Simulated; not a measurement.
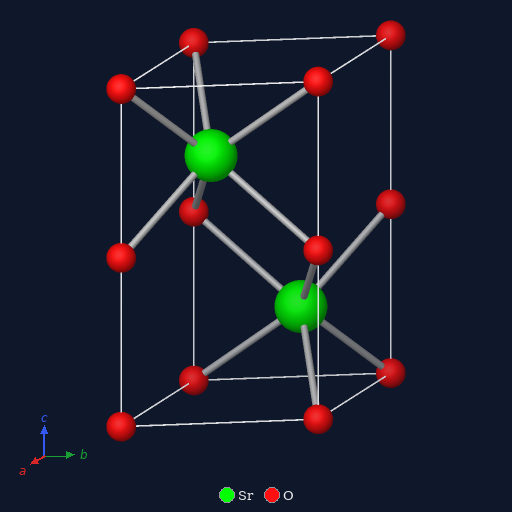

System: SrO, space group P6_3/mmc (No. 194). The picture shows the cell.

Structure:
```xyz
4
Lattice="3.5533 0.0000 0.0000 -1.7766 3.0772 0.0000 0.0000 0.0000 6.2173" Properties=species:S:1:pos:R:3 pbc="T T T"
Sr    0.0000    2.0515    1.5543
Sr    1.7766    1.0257    4.6630
O     0.0000    0.0000    0.0000
O     0.0000    0.0000    3.1087
```

Method: one atom of a crystal moved over a plane, all else fixed, by plane-wave density functional theory with PAW datasets, free energies less that of the undisturbed cell. Level: LDA, no spin polarisation.

wave cutoff 420 eV; k mesh 9×9×4; occupations Gaussian; smearing width 0.05 eV; k shift (0, 0, 0) (mesh steps); start as given; moved atom 1; direction 1 (1, 0, 0) (Cartesian unit vector); direction 2 (0, 1, 0) (Cartesian unit vector).

What does the calculation give for the map of the energy change over displacement d2 and displacement d1? The grid: displacement d2 −0.6, 0, 0.6 Å; displacement d1 −0.6, 0, 0.6 Å.

At the origin the energy is lower than all eight neighbouring grid points, so a minimum lies at or close to the given structure. The energy change is least, 0.00 eV/cell, at displacement d2 of 0 Å and displacement d1 of 0 Å, and largest, 1.85 eV/cell, at displacement d2 of 0.6 Å and displacement d1 of −0.6 Å (and at equivalent points).

Energy change (eV/cell); rows displacement d1 (Å), columns displacement d2 (Å):
|  | −0.6 | 0 | 0.6 |
| --- | --- | --- | --- |
| −0.6 | 0.79 | 0.61 | 1.85 |
| 0 | 0.86 | 0.00 | 0.40 |
| 0.6 | 0.79 | 0.61 | 1.85 |

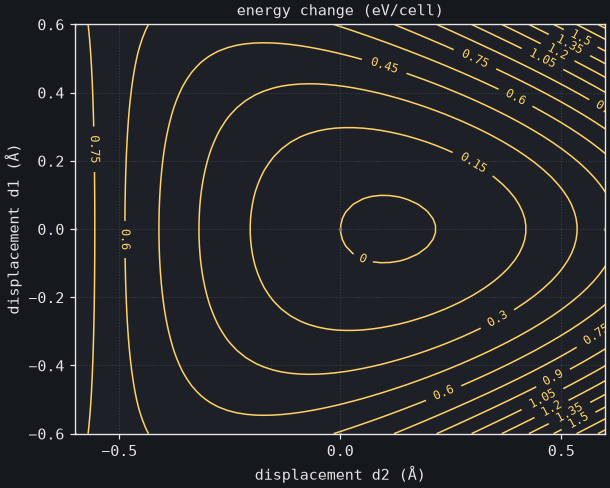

Limits of the calculation: odd k mesh can miss points on the zone edge; reference crystal is not relaxed.

Cost: 9 of the runs behind this (LDA single point; inputs of 4 atoms) needed 2.5 to 13 s of wall time each (median 11 s), on one thread (processor not recorded). The program was a development build.
